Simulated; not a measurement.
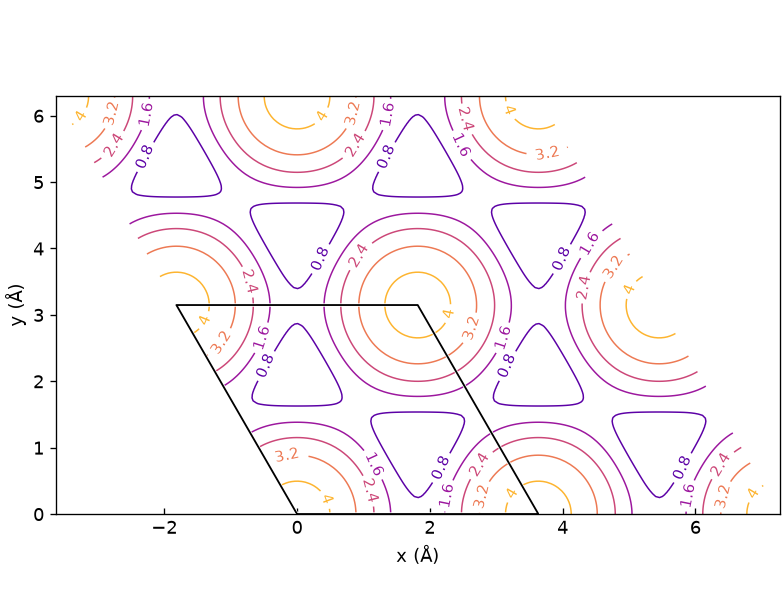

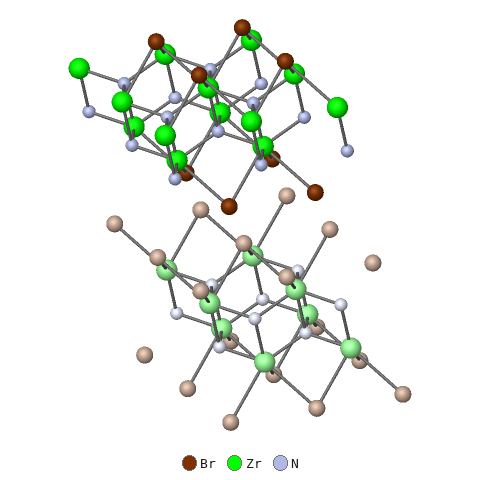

Energy landscape of a bilayer of two ZrBrN sheets (12 atoms in the cell). 
- The upper layer of a bilayer is slid over the lower one; relaxed at each slide: the heights of all atoms; the origin of the map has Br7 above Br6.
- Places are given modulo a cell vector. The map is drawn in real space over the plane of the slide.
- The grid has 6 × 6 points; 10 points were computed and 26 follow by symmetry.
- Energies: meV/Å², counted from the lowest grid point.
- Computed with DFT PBE+D3(BJ), scalar-relativistic, plane waves, PAW. Settings: cutoff 420 eV, k-mesh 9×9×1, gaussian smearing 0.05 eV, no spin polarisation.

In the figure: contour lines labelled in meV/Å², the outline of one cell of the 2 × 2 shown. Between grid points the surface is interpolated. The second picture is the structure at the lowest point; the lower layer is drawn fainter.

### Summarise what can be read from the map.

The lowest grid point is at (4/6, 2/6) of the cell vectors. A higher local minimum lies near (2/6, 4/6) of the cell vectors (0.08 meV/Å² above the lowest at that grid point). The highest grid point, (0/6, 0/6) of the cell vectors, lies 4.35 meV/Å² above the lowest. On the interpolated surface the easiest way out of the lowest well to the well at (2/6, 4/6) of the cell vectors passes a barrier of about 0.9 meV/Å². Facing atoms of the upper layer at the lowest point: Br above N of a deeper plane, the Zr behind them above Zr; at the highest: Br above Br, the Zr behind them above N. The relaxed distance between the facing planes is 3.20 Å at the lowest and 3.67 Å at the highest point.

The values on the grid:

```
second ↓, first →   0/6   1/6   2/6   3/6   4/6   5/6
              5/6  3.82  2.73  0.95  0.95  2.73  3.82
              4/6  2.23  0.95  0.08  0.95  2.23  2.72
              3/6  0.90  0.95  0.95  0.90  0.91  0.91
              2/6  2.23  2.73  2.23  0.91  0.00  0.91
              1/6  3.82  3.82  2.72  0.91  0.91  2.72
              0/6  4.35  3.82  2.23  0.90  2.23  3.82
```

The input of one point:

```yaml
crystal:
  lattice:
    - [3.6348219556, 0.0, 0.0]
    - [-1.8174109778, 3.1478481518, 0.0]
    - [0.0, 0.0, 30.6356254739]
  atoms:
    - { symbol: Br, position: [0.0, 0.0, 0.1468878122] }
    - { symbol: Zr, position: [0.6666666667, 0.3333333333, 0.2116620548] }
    - { symbol: "N", position: [0.3333333333, 0.6666666667, 0.225772706] }
    - { symbol: "N", position: [0.6666666667, 0.3333333333, 0.2823487098] }
    - { symbol: Zr, position: [0.3333333333, 0.6666666667, 0.2964554783] }
    - { symbol: Br, position: [0.0, 0.0, 0.3610639674] }
    - { symbol: Br, position: [0.6666666667, 0.3333333333, 0.4729588621] }
    - { symbol: Zr, position: [1.3333333333, 0.6666666667, 0.5375669968] }
    - { symbol: "N", position: [1.0, 1.0, 0.5516735762] }
    - { symbol: "N", position: [1.3333333333, 0.6666666667, 0.6082490196] }
    - { symbol: Zr, position: [1.0, 1.0, 0.6223594262] }
    - { symbol: Br, position: [0.6666666667, 0.3333333333, 0.6871314997] }
basis:
  ecutwfc: 420
kpoints:
  mp_grid: { grid: [9, 9, 1] }
hamiltonian:
  xc: pbe
  dispersion: d3bj
scf:
  occupations: { method: gaussian, width: 0.05 }
output:
  forces: true
  eigenvalues: true
relax:
  adjacent_minimum: "off"
  f_tol: 0.003
  max_steps: 20
  constraints:
    - { site: 0 }
    - { sites: [1, 2, 3, 4, 5, 6, 7, 8, 9, 10, 11], fix: xy }
efield:
  axis: 3
  dipole_correction: true
  ramp_width: 0.04
```

Each point was launched as `dft run input.yaml --threads 1 --pin off --max-ram 3072MiB --backend cpu --events-out ev --progress --plain --runs-dir out`. Time for the 10 points that were run: 73 min on 1 thread of Arm Neoverse V1, on a shared host.
